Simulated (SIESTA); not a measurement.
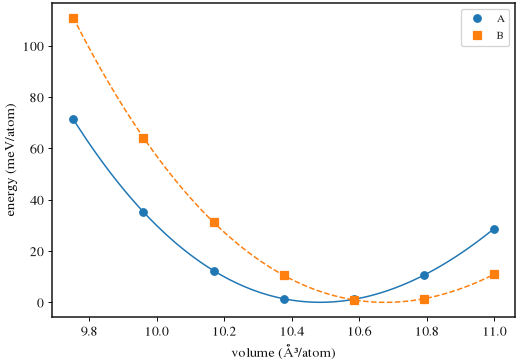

The figure compares two calculations of the energy against volume, each curve from its own zero. The first is for WC, space group P-6m2 (No. 187).

The cell holds 2 atoms.

Computed with SIESTA 5.4.2: DFT in numerical atomic orbitals with pseudopotentials, no spin polarisation; energies at scaled volumes of the given cell, shape and fractions fixed, counted from the fit's minimum, third-order Birch-Murnaghan fit. Level: PBE with D3(BJ).

```json
{"setting": "k mesh", "value": "10×10×9"}
{"setting": "occupations", "value": "Fermi–Dirac"}
{"setting": "smearing width", "value": "0.05 eV"}
{"setting": "potentials", "value": "PseudoDojo 0.4 standard, converted to PSML, two zetas on semicore shells"}
{"setting": "program settings", "value": "basis DZP, mesh cutoff 800 Ry"}
```

In the second, the level changes from PBE with D3(BJ) to PBE.

> Which of A and B is the second calculation, and what did the change do?

B. The equilibrium volume rises from 10.48 to 10.68 Å³/atom (+1.9 %) and the bulk modulus falls from 396 to 380 GPa (−4.0 %).

For both, limits of the calculation: mulliken charges mean little with such far-reaching orbitals; short basis over semicore shells; the atomic fractions, and in a volume scan the shape, are frozen while scaling, which makes layered, chain and framework solids too stiff.

V0 and the bulk modulus come from third-order Birch–Murnaghan fits.

Wall time of the runs with 2 atoms in the input: PBE single point (7 runs), 66 to 78 s each; PBE+D3(BJ) single point (7 runs), 67 s to 1.7 min each; PBE equation of state, 8.4 min; PBE+D3(BJ) equation of state, 9.7 min. They ran on one thread of Arm Neoverse V1 or Intel Xeon at 2.7 GHz. This isn't a like-for-like benchmark. The hosts were shared with other jobs, which can slow a run.
